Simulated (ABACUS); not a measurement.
## KTaO₃: single-point calculation at one volume of an equation of state (part 2 of 2)

Continued. System: KTaO₃ (5 atoms in the cell). Method: Kohn-Sham DFT of a periodic cell, r2SCAN, SG15 ONCV 1.2 PBE, no spin polarisation (ABACUS 3.10.1); cutoff 1319.75 eV, 4×4×4 k-mesh, fermi-dirac of 0.05 eV. The structure derives from an entry of the Crystallography Open Database. It belongs to a series of runs on one base structure; here: volume scaled by 1.02.

Geometry of the input (Å; fractional positions):
```
4.0147  0.0000  0.0000
0.0000  4.0147  0.0000
0.0000  0.0000  4.0147
Ta 0.0000  0.0000  0.0000
K  0.5000  0.5000  0.5000
O  0.0000  0.0000  0.5000
O  0.0000  0.5000  0.0000
O  0.5000  0.0000  0.0000
```

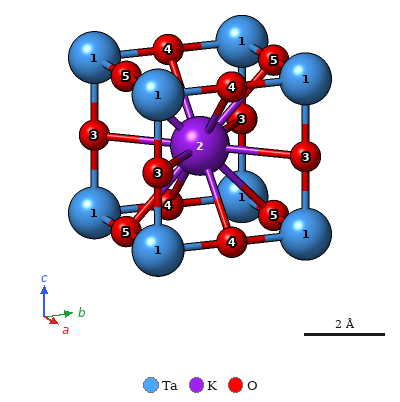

*The structure (ball-and-stick view of the cell of the calculation, seen slightly off an axis; atoms are numbered from 1 in the order of the input). An atom can appear more than once, as a periodic image.*

## What the program printed, continued
```
 SETUP PLANE WAVES FOR WAVE FUNCTIONS
     energy cutoff for wavefunc (unit:Ry) = 97
              fft grid for wave functions = [ 48, 48, 48 ]
                    number of plane waves = 8025
                         number of sticks = 489

 PARALLEL PW FOR WAVE FUNCTIONS
     PROC   COLUMNS(POT)             PW
        1            489           8025
 --------------- sum -------------------
        1            489           8025

 SETUP NONLOCAL PSEUDOPOTENTIALS IN PLANE WAVE BASIS
 Ta non-local projectors:
 projector 1 L=0
 projector 2 L=0
 projector 3 L=1
 projector 4 L=1
 projector 5 L=2
 projector 6 L=2
 projector 7 L=3
 projector 8 L=3
 K non-local projectors:
 projector 1 L=0
 projector 2 L=0
 projector 3 L=1
 projector 4 L=1
 projector 5 L=2
 projector 6 L=2
 O non-local projectors:
 projector 1 L=0
 projector 2 L=0
 projector 3 L=1
 projector 4 L=1
      TOTAL NUMBER OF NONLOCAL PROJECTORS = 74

 Init Non-Local PseudoPotential table :
 Init Non-Local-Pseudopotential done.

                                     npwx = 7075

 -------------------------------------------
 SELF-CONSISTENT
 -------------------------------------------
                                 init_chg = atomic

 PW ALGORITHM --------------- ION=   1  ELEC=   1--------------------------------

 Density error is 1.68164496864
                          Error Threshold = 0.01
----------------------------------------------------------
     Energy           Rydberg                 eV
----------------------------------------------------------
 E_KohnSham     -647.8775811264      -8814.8267097764
 E_Harris       -653.3884814113      -8889.8063547606
 E_Fermi        0.9126756371         12.4175890904
----------------------------------------------------------

 PW ALGORITHM --------------- ION=   1  ELEC=   2--------------------------------

 Density error is 2.88540039399
                          Error Threshold = 0.00311415734933
----------------------------------------------------------
     Energy           Rydberg                 eV
----------------------------------------------------------
 E_KohnSham     -648.0107464820      -8816.6385173893
 E_Harris       -630.0358049098      -8572.0768907898
 E_Fermi        0.9475411903         12.8919592774
----------------------------------------------------------

 PW ALGORITHM --------------- ION=   1  ELEC=   3--------------------------------

 Density error is 0.119887436428
                          Error Threshold = 0.00311415734933
----------------------------------------------------------
     Energy           Rydberg                 eV
----------------------------------------------------------
 E_KohnSham     -648.7176613998      -8826.2565882719
 E_Harris       -652.2683000762      -8874.5655058098
 E_Fermi        0.9122351385         12.4115957997
----------------------------------------------------------

 PW ALGORITHM --------------- ION=   1  ELEC=   4--------------------------------

 Density error is 0.0186928298317
                          Error Threshold = 0.000222013771163
----------------------------------------------------------
     Energy           Rydberg                 eV
----------------------------------------------------------
 E_KohnSham     -648.7299351346      -8826.4235810013
 E_Harris       -650.3891541537      -8848.9984138904
 E_Fermi        0.9072701627         12.3440438384
----------------------------------------------------------

 PW ALGORITHM --------------- ION=   1  ELEC=   5--------------------------------

 Density error is 0.0003685614265
                          Error Threshold = 3.46163515401e-05
----------------------------------------------------------
     Energy           Rydberg                 eV
----------------------------------------------------------
 E_KohnSham     -648.7339992091      -8826.4788755719
 E_Harris       -648.5073412300      -8823.3950355582
 E_Fermi        0.9003918113         12.2504590657
----------------------------------------------------------

 PW ALGORITHM --------------- ION=   1  ELEC=   6--------------------------------

 Density error is 0.00012116403273
                          Error Threshold = 6.82521160186e-07
----------------------------------------------------------
     Energy           Rydberg                 eV
----------------------------------------------------------
 E_KohnSham     -648.7340120070      -8826.4790496955
 E_Harris       -648.5659658872      -8824.1926649395
 E_Fermi        0.9008955138         12.2573122908
----------------------------------------------------------

 PW ALGORITHM --------------- ION=   1  ELEC=   7--------------------------------

 Density error is 4.04705512676e-06
                          Error Threshold = 2.24377838389e-07
----------------------------------------------------------
     Energy           Rydberg                 eV
----------------------------------------------------------
 E_KohnSham     -648.7340378883      -8826.4794018284
 E_Harris       -648.7747510788      -8827.0333332037
 E_Fermi        0.9012833927         12.2625896534
----------------------------------------------------------

 PW ALGORITHM --------------- ION=   1  ELEC=   8--------------------------------

 Density error is 1.95816670832e-07
                          Error Threshold = 7.49454653103e-09
----------------------------------------------------------
     Energy           Rydberg                 eV
----------------------------------------------------------
 E_KohnSham     -648.7340390618      -8826.4794177951
 E_Harris       -648.7282013538      -8826.3999917024
 E_Fermi        0.9011988144         12.2614389064
----------------------------------------------------------

 PW ALGORITHM --------------- ION=   1  ELEC=   9--------------------------------

 Density error is 2.85030769178e-09
                          Error Threshold = 3.62623464504e-10
----------------------------------------------------------
     Energy           Rydberg                 eV
----------------------------------------------------------
 E_KohnSham     -648.7340390979      -8826.4794182862
 E_KS(sigma->0) -648.7340390979      -8826.4794182861
 E_Harris       -648.7340165971      -8826.4791121473
 E_band         -21.1457071187       -287.7021050528
 E_one_elec     -335.9479245316      -4570.8060049035
 E_Hartree      205.0358134020       2789.6553563326
 E_xc           -69.3813818399       -943.9821281365
 E_Ewald        -448.4405461284      -6101.3466415786
 E_entropy(-TS) -0.0000000000        -0.0000000001
 E_descf        0.0000000000         0.0000000000
 E_exx          0.0000000000         0.0000000000
 E_Fermi        0.9012011784         12.2614710699
----------------------------------------------------------

 charge density convergence is achieved
 final etot is -8826.4794183 eV
 EFERMI = 12.26147107 eV

 STATE ENERGY(eV) AND OCCUPATIONS    NSPIN == 1
 1/3 kpoint (Cartesian) = 0.0000 0.0000 0.0000 (7075 pws)
       1       -58.2579      0.0312500
       2       -24.5154      0.0312500
       3       -24.5154      0.0312500
       4       -24.5154      0.0312500
       5       -17.3837      0.0312500
       6       -7.54385      0.0312500
       7       -7.46921      0.0312500
       8       -7.46921      0.0312500
       9       -7.46921      0.0312500
      10       -7.46551      0.0312500
      11       -7.44830      0.0312500
      12       -7.44830      0.0312500
      13       -7.44830      0.0312500
      14       -6.82715      0.0312500
      15       -6.82715      0.0312500
      16     -0.0237230      0.0312500
      17     -0.0237230      0.0312500
      18     -0.0237230      0.0312500
      19        8.63207      0.0312500
      20        8.63207      0.0312500
      21        8.63207      0.0312500
      22        10.0974      0.0312500
      23        10.0974      0.0312500
      24        10.0974      0.0312500
      25        10.5228      0.0312500
      26        10.5228      0.0312500
      27        10.5228      0.0312500
      28        13.3584    9.26996e-12
      29        13.3584    9.26996e-12
      30        13.3584    9.26996e-12
      31        17.6371    6.34649e-49
      32        17.6371    6.34649e-49
      33        18.3107    8.95776e-55

 2/3 kpoint (Cartesian) = 0.25000 0.0000 0.0000 (7024 pws)
       1       -58.2577       0.187500
       2       -24.5584       0.187500
       3       -24.5139       0.187500
       4       -24.5139       0.187500
       5       -17.3720       0.187500
       6       -7.60371       0.187500
       7       -7.54396       0.187500
       8       -7.46939       0.187500
       9       -7.46790       0.187500
      10       -7.46790       0.187500
      11       -7.44740       0.187500
      12       -7.44740       0.187500
      13       -7.33106       0.187500
      14       -6.81738       0.187500
      15       -6.36399       0.187500
      16    -0.00530178       0.187500
      17    -0.00530178       0.187500
      18      0.0329432       0.187500
      19        7.19280       0.187500
      20        8.59169       0.187500
      21        8.59169       0.187500
      22        9.35820       0.187500
      23        9.35820       0.187500
      24        9.49903       0.187500
      25        9.87661       0.187500
      26        10.3600       0.187500
      27        10.3600       0.187500
      28        13.4207    1.60110e-11
      29        14.8013    1.63078e-23
      30        14.8013    1.63078e-23
      31        17.6523    2.81092e-48
      32        18.8886    5.13937e-59
      33        19.9129    6.50577e-68

 3/3 kpoint (Cartesian) = 0.50000 0.0000 0.0000 (7032 pws)
       1       -58.2574      0.0937500
       2       -24.6008      0.0937500
       3       -24.5124      0.0937500
       4       -24.5124      0.0937500
       5       -17.3603      0.0937500
       6       -7.62916      0.0937500
       7       -7.54408      0.0937500
       8       -7.46957      0.0937500
       9       -7.46671      0.0937500
      10       -7.46671      0.0937500
      11       -7.44640      0.0937500
      12       -7.44640      0.0937500
      13       -7.35595      0.0937500
      14       -6.80758      0.0937500
      15       -5.80043      0.0937500
      16      0.0132336      0.0937500
      17      0.0132336      0.0937500
      18      0.0907602      0.0937500
      19        5.66854      0.0937500
      20        8.59903      0.0937500
      21        8.59903      0.0937500
      22        8.76667      0.0937500
      23        8.76667      0.0937500
      24        9.04624      0.0937500
      25        9.67201      0.0937500
      26        10.2957      0.0937500
      27        10.2957      0.0937500
      28        13.4850    2.20970e-12
      29        16.0765    6.84210e-35
      30        16.0765    6.84210e-35
      31        17.6647    1.09750e-48
      32        19.7702    5.64464e-67
      33        20.9205    5.75945e-77

------------------------------------------------------------------------------------------
 TOTAL-FORCE (eV/Angstrom)
------------------------------------------------------------------------------------------
                       Ta1         0.0000000000         0.0000000000         0.0000000000
                        K1         0.0000000000         0.0000000000         0.0000000000
                        O1         0.0000000000         0.0000000000         0.0000000000
                        O2         0.0000000000         0.0000000000         0.0000000000
                        O3         0.0000000000         0.0000000000         0.0000000000
------------------------------------------------------------------------------------------

----------------------------------------------------------------
 TOTAL-STRESS (KBAR)
----------------------------------------------------------------
       -73.5744154370        -0.0000000000        -0.0000000000
        -0.0000000000       -73.5744154370        -0.0000000000
        -0.0000000000        -0.0000000000       -73.5744154370
----------------------------------------------------------------
 TOTAL-PRESSURE: -73.574415 KBAR

 --------------------------------------------
 !FINAL_ETOT_IS -8826.4794182861769514 eV
 --------------------------------------------
```

Launch command: `OMP_NUM_THREADS=1 mpirun -np 4 abacus > log`.
